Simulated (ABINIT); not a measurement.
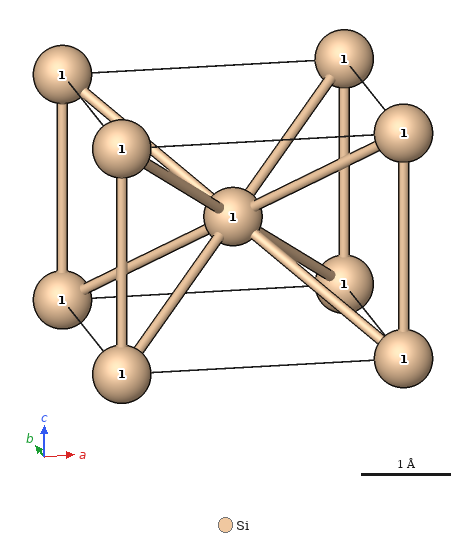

Fig. 1: The structure as given in the input (ball-and-stick view of the cell 2 times as large as that of the calculation, set on its symmetry axes, seen slightly off an axis; atoms are numbered from 1 in the order of the input). An atom can appear more than once, as a periodic image. Near neighbours in the periodic cell (some may lie outside the picture): Si has 10 Si at 2.64 to 2.65 Å.

**Run report: Si, geometry relaxation (part 1 of 3)**

The run: geometry relaxation of Si (I4/mmm, 1 atom in the cell). Method and program: Kohn-Sham DFT of a periodic cell, PBE, JTH PAW PBE v2.0, no spin polarisation (ABINIT 10.8.3).

The structure derives from a Materials Project entry.

Log:
```
.Version 10.8.3 of ABINIT
 Symmetries : space group I4/m m m (#139); Bravais tI (body-center tetrag.)
================================================================================
 Values of the parameters that define the memory need of the present run
     intxc =       0    ionmov =       2      iscf =      17    lmnmax =       8
     lnmax =       4     mgfft =      20  mpssoang =       2    mqgrid =    3001
     natom =       1  nloc_mem =       2    nspden =       1   nspinor =       1
    nsppol =       1      nsym =      16    n1xccc =       1    ntypat =       1
    occopt =       3   xclevel =       2
       mpw =         339          nfft =        8000          nkpt =         196
 PAW method is used; the additional fine FFT grid is defined by:
   mgfftf=        30    nfftf =     27000
================================================================================
================================================================================

--------------------------------------------------------------------------------
------------- Echo of variables that govern the present computation ------------
--------------------------------------------------------------------------------
 -outvars: echo values of preprocessed input variables --------
            acell      5.0129327723E+00  5.0129327723E+00  5.0129327723E+00 Bohr
              amu      2.80855000E+01
          chkprim           0
      chksymtnons           0
          dilatmx      1.08000000E+00
             ecut      1.50000000E+01 Hartree
           ecutsm      5.00000000E-01 Hartree
           enunit           1
           ionmov           2
                       outvar_i_n : Printing only first  50 k-points.
              ixc          11
                       outvar_i_n : Printing only first  50 k-points.
         kptrlatt       13    0    0      0   13    0      0    0   13
          kptrlen      6.48716071E+01
            natom           1
            nband           6
            ngfft          20      20      20
          ngfftdg          30      30      30
             nkpt         196
            nstep         100
             nsym          16
            ntime          60
           ntypat           1
                       prtocc : prtvol=0, do not print more k-points.
           occopt           3
          optcell           2
        pawecutdg      3.00000000E+01 Hartree
         pawxcdev           0
           prtden           0
        prtebands           0
           prteig           0
            prtwf           0
            rprim     -6.1329839980E-01  6.1329839980E-01  4.9772496970E-01
                       6.1329839980E-01 -6.1329839980E-01  4.9772496970E-01
                       6.1329839980E-01  6.1329839980E-01 -4.9772496970E-01
          spgroup         139
           tolmxf      2.00000000E-04
           tolsym      1.00000000E-06
           tolvrs      1.00000000E-09
           tsmear      1.83747000E-03 Hartree
            typat      1
           useylm           1
                       outvars : Printing only first  50 k-points.
            znucl       14.00000

================================================================================

 chkinp: Checking input parameters for consistency.

================================================================================
== DATASET  1 ==================================================================

--- !DatasetInfo
iteration_state: {dtset: 1, }
dimensions: {natom: 1, nkpt: 196, mband: 6, nsppol: 1, nspinor: 1, nspden: 1, mpw: 339, }
cutoff_energies: {ecut:  15.0, pawecutdg:  30.0, }
electrons: {nelect:   4.00000000E+00, charge:   0.00000000E+00, occopt:   3.00000000E+00, tsmear:   1.83747000E-03, }
meta: {optdriver: 0, ionmov: 2, optcell: 2, iscf: 17, paral_kgb: 0, }
...

 Exchange-correlation functional for the present dataset will be:
  GGA: Perdew-Burke-Ernzerhof functional - ixc=11
  J.P.Perdew, K.Burke, M.Ernzerhof, PRL 77, 3865 (1996)

 Real(R)+Recip(G) space primitive vectors, cartesian coordinates (Bohr,Bohr^-1):
 R(1)= -3.0744236  3.0744236  2.4950618  G(1)=  0.0000000  0.1626321  0.2003958
 R(2)=  3.0744236 -3.0744236  2.4950618  G(2)=  0.1626321  0.0000000  0.2003958
 R(3)=  3.0744236  3.0744236 -2.4950618  G(3)=  0.1626321  0.1626321  0.0000000
 Unit cell volume ucvol=  9.4334103E+01 bohr^3
 Angles (23,13,12)=  1.04343234E+02  1.04343234E+02  1.20300802E+02 degrees

 Coarse grid specifications (used for wave-functions):

 getcut: wavevector=  0.0000  0.0000  0.0000  ngfft=  20  20  20
         ecut(hartree)=     17.496   => boxcut(ratio)=   2.12241

 Fine grid specifications (used for densities):

 getcut: wavevector=  0.0000  0.0000  0.0000  ngfft=  30  30  30
         ecut(hartree)=     34.992   => boxcut(ratio)=   2.24956

 getcut : COMMENT -
  Note that boxcut > 2.2 ; recall that boxcut=Gcut(box)/Gcut(sphere) = 2
  is sufficient for exact treatment of convolution.
  Such a large boxcut is a waste : you could raise ecut
  e.g. ecut=   44.269373 Hartrees makes boxcut=2

--- Pseudopotential description ------------------------------------------------
- pspini: atom type   1  psp file is ./Si.GGA_PBE-JTH.xml
 Pseudopotential format is: paw10
 basis_size (lnmax)=  4 (lmn_size=  8), orbitals=   0   0   1   1
 Spheres core radius: rc_sph= 1.90944987
 Shapefunction is BESSEL type: shapef(r,l)=aa(1,l)*jl(q(1,l)*r)+aa(2,l)*jl(q(2,l)*r)
 Radius for shape functions =  1.60149249
 Compensation charge density is not taken into account in XC energy/potential

   1.89291167E+01                                ecore*ucvol(ha*bohr**3)
--------------------------------------------------------------------------------

================================================================================

=== [ionmov= 2] Broyden-Fletcher-Goldfarb-Shanno method (forces)
================================================================================

--- Iteration: ( 1/60) Internal Cycle: (1/1)
--------------------------------------------------------------------------------

---SELF-CONSISTENT-FIELD CONVERGENCE--------------------------------------------

--- !BeginCycle
iteration_state: {dtset: 1, itime: 1, icycle: 1, }
solver: {iscf: 17, nstep: 100, nline: 4, wfoptalg: 10, }
tolerances: {tolvrs: 1.00E-09, }
...

     iter   Etot(hartree)      deltaE(h)  residm     nres2
 ETOT  1  -3.9058081178278    -3.906E+00 5.237E+00 1.488E+00
 ETOT  2  -3.9683283273992    -6.252E-02 1.266E-01 5.048E-01
 ETOT  3  -3.9682288401675     9.949E-05 1.713E-02 1.705E-01
 ETOT  4  -3.9680927213724     1.361E-04 2.811E-03 2.301E-03
 ETOT  5  -3.9680816571496     1.106E-05 9.711E-04 2.717E-05
 ETOT  6  -3.9680802257145     1.431E-06 8.564E-04 2.291E-06
 ETOT  7  -3.9680802265264    -8.120E-10 3.362E-04 1.172E-07
 ETOT  8  -3.9680802262960     2.304E-10 2.803E-04 4.178E-09
 ETOT  9  -3.9680802261092     1.868E-10 1.338E-04 2.734E-11

 At SCF step    9       nres2   =  2.73E-11 < tolvrs=  1.00E-09 =>converged.

 Cartesian components of stress tensor (hartree/bohr^3)
  sigma(1 1)= -1.53136795E-04  sigma(3 2)=  0.00000000E+00
  sigma(2 2)= -1.53136795E-04  sigma(3 1)=  0.00000000E+00
  sigma(3 3)= -6.33262911E-05  sigma(2 1)=  0.00000000E+00

--- !ResultsGS
iteration_state: {dtset: 1, itime: 1, icycle: 1, }
comment   : Summary of ground state results
lattice_vectors:
- [ -3.0744236,   3.0744236,   2.4950618, ]
- [  3.0744236,  -3.0744236,   2.4950618, ]
- [  3.0744236,   3.0744236,  -2.4950618, ]
lattice_lengths: [   5.01293,    5.01293,    5.01293, ]
lattice_angles: [104.343, 104.343, 120.301, ] # degrees, (23, 13, 12)
lattice_volume:   9.4334103E+01
convergence: {deltae:  1.868E-10, res2:  2.734E-11, residm:  1.338E-04, diffor: null, }
etotal    :  -3.96808023E+00
entropy   :   0.00000000E+00
fermie    :   3.60501782E-01
cartesian_stress_tensor: # hartree/bohr^3
- [ -1.53136795E-04,   0.00000000E+00,   0.00000000E+00, ]
- [  0.00000000E+00,  -1.53136795E-04,   0.00000000E+00, ]
- [  0.00000000E+00,   0.00000000E+00,  -6.33262911E-05, ]
pressure_GPa:   3.6247E+00
xred      :
- [  0.0000E+00,   0.0000E+00,   0.0000E+00, Si]
cartesian_forces: # hartree/bohr
- [ -0.00000000E+00,  -0.00000000E+00,  -0.00000000E+00, ]
force_length_stats: {min:   0.00000000E+00, max:   0.00000000E+00, mean:   0.00000000E+00, }
...

 Integrated electronic density in atomic spheres:
 ------------------------------------------------
 Atom  Sphere_radius  Integrated_density
    1        1.90945          1.48939428

---OUTPUT-----------------------------------------------------------------------

 Cartesian coordinates (xcart) [bohr]
  0.00000000000000E+00  0.00000000000000E+00  0.00000000000000E+00
 Reduced coordinates (xred)
  0.00000000000000E+00  0.00000000000000E+00  0.00000000000000E+00
 Cartesian forces (fcart) [Ha/bohr]; max,rms= 0.00000E+00 0.00000E+00 (free atoms)
 -0.00000000000000E+00 -0.00000000000000E+00 -0.00000000000000E+00
 Gradient of E wrt nuclear positions in reduced coordinates (gred)
 -0.00000000000000E+00 -0.00000000000000E+00 -0.00000000000000E+00
 Scale of Primitive Cell (acell) [bohr]
  5.01293277231830E+00  5.01293277231830E+00  5.01293277231830E+00
 Real space primitive translations (rprimd) [bohr]
 -3.07442364756779E+00  3.07442364756779E+00  2.49506181221026E+00
  3.07442364756779E+00 -3.07442364756779E+00  2.49506181221026E+00
  3.07442364756779E+00  3.07442364756779E+00 -2.49506181221026E+00
 Unitary Cell Volume (ucvol) [Bohr^3]=  9.43341030479607E+01
 Angles (23,13,12)= [degrees]
  1.04343234442912E+02  1.04343234442912E+02  1.20300801988302E+02
 Lengths [Bohr]
  5.01293277196075E+00  5.01293277196075E+00  5.01293277196075E+00
 Stress tensor in cartesian coordinates (strten) [Ha/bohr^3]
 -1.53136794725735E-04  0.00000000000000E+00  0.00000000000000E+00
  0.00000000000000E+00 -1.53136794725735E-04  0.00000000000000E+00
  0.00000000000000E+00  0.00000000000000E+00 -6.33262910515438E-05
 Total energy (etotal) [Ha]= -3.96808022610925E+00

--- Iteration: ( 2/60) Internal Cycle: (1/1)
--------------------------------------------------------------------------------

---SELF-CONSISTENT-FIELD CONVERGENCE--------------------------------------------

--- !BeginCycle
iteration_state: {dtset: 1, itime: 2, icycle: 1, }
solver: {iscf: 17, nstep: 100, nline: 4, wfoptalg: 10, }
tolerances: {tolvrs: 1.00E-09, }
...

     iter   Etot(hartree)      deltaE(h)  residm     nres2
 ETOT  1  -3.9681767983230    -3.968E+00 2.035E-04 7.466E-03
 ETOT  2  -3.9682074560527    -3.066E-05 8.337E-05 3.436E-04
 ETOT  3  -3.9682060427675     1.413E-06 1.457E-04 5.326E-05
 ETOT  4  -3.9682058206510     2.221E-07 7.806E-05 1.640E-07
 ETOT  5  -3.9682058159300     4.721E-09 1.574E-04 1.712E-08
 ETOT  6  -3.9682058161062    -1.761E-10 8.122E-05 9.797E-10

 At SCF step    6       nres2   =  9.80E-10 < tolvrs=  1.00E-09 =>converged.

 Cartesian components of stress tensor (hartree/bohr^3)
  sigma(1 1)= -1.21681500E-04  sigma(3 2)=  0.00000000E+00
  sigma(2 2)= -1.21681500E-04  sigma(3 1)=  0.00000000E+00
  sigma(3 3)= -9.04133655E-06  sigma(2 1)=  0.00000000E+00

--- !ResultsGS
iteration_state: {dtset: 1, itime: 2, icycle: 1, }
comment   : Summary of ground state results
lattice_vectors:
- [ -3.0885479,   3.0885479,   2.4998019, ]
- [  3.0885479,  -3.0885479,   2.4998019, ]
- [  3.0885479,   3.0885479,  -2.4998019, ]
lattice_lengths: [   5.03262,    5.03262,    5.03262, ]
lattice_angles: [104.284, 104.284, 120.434, ] # degrees, (23, 13, 12)
lattice_volume:   9.5383721E+01
convergence: {deltae: -1.761E-10, res2:  9.797E-10, residm:  8.122E-05, diffor: null, }
etotal    :  -3.96820582E+00
entropy   :   0.00000000E+00
fermie    :   3.55513168E-01
cartesian_stress_tensor: # hartree/bohr^3
- [ -1.21681500E-04,   0.00000000E+00,   0.00000000E+00, ]
- [  0.00000000E+00,  -1.21681500E-04,   0.00000000E+00, ]
- [  0.00000000E+00,   0.00000000E+00,  -9.04133655E-06, ]
pressure_GPa:   2.4753E+00
xred      :
- [  0.0000E+00,   0.0000E+00,   0.0000E+00, Si]
cartesian_forces: # hartree/bohr
- [ -0.00000000E+00,  -0.00000000E+00,  -0.00000000E+00, ]
force_length_stats: {min:   0.00000000E+00, max:   0.00000000E+00, mean:   0.00000000E+00, }
...

 Integrated electronic density in atomic spheres:
 ------------------------------------------------
 Atom  Sphere_radius  Integrated_density
    1        1.90945          1.49118151

---OUTPUT-----------------------------------------------------------------------
```

Timing: the PBE cell relaxation behind this needed 48 s of wall time on one thread of Arm Neoverse V1. Command: `abinit run.abi > log 2>&1`. The host was shared, so the time is rough.
